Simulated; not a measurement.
One cell, run at 5 values of the smearing width.
System: NbIr$_{3}$ (Pm-3m, 4 atoms in the cell).
Method: DFT PBE, scalar-relativistic, plane waves, PAW; cutoff 420 eV, 6×6×6 k-mesh, Gaussian smearing.
ΔE is the free energy less its value at the smallest setting, 0.01 eV.
Dashed lines or grey bands mark the tolerance: 1 meV/atom.
Values: 0.4 eV, 0.2 eV, 0.1 eV, 0.05 eV and 0.01 eV.

Q: How do the results converge (to 1 meV/atom)?

A: The free energy is within 1 meV/atom of the smallest setting's value from 0.1 eV down. It is off by −17 meV/atom at 0.4 eV and −3.8 meV/atom at 0.2 eV. The free energy falls with the width because it holds the −TS term of the fractional occupations.

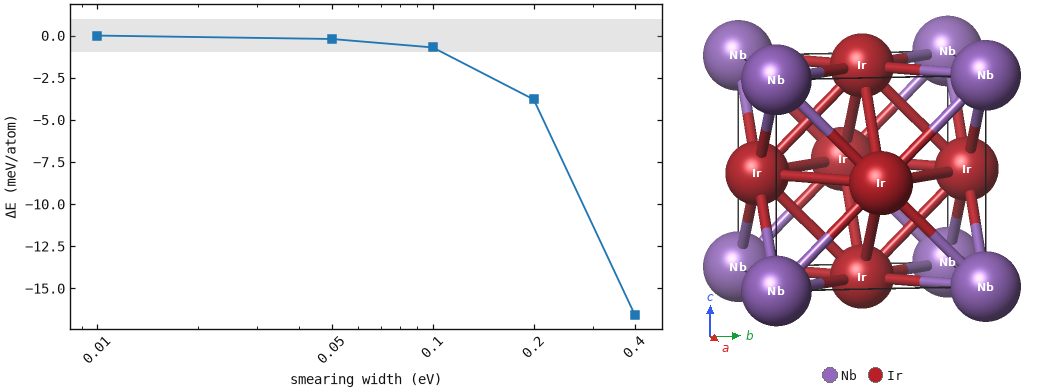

Beside the plot: the structure in its conventional cell.

Cost: 5 timed runs behind this (PBE single point; inputs of 4 atoms) needed 1.1 to 1.2 s of wall time each (median 1.1 s), on 2 threads (processor not recorded). The program was a development build.
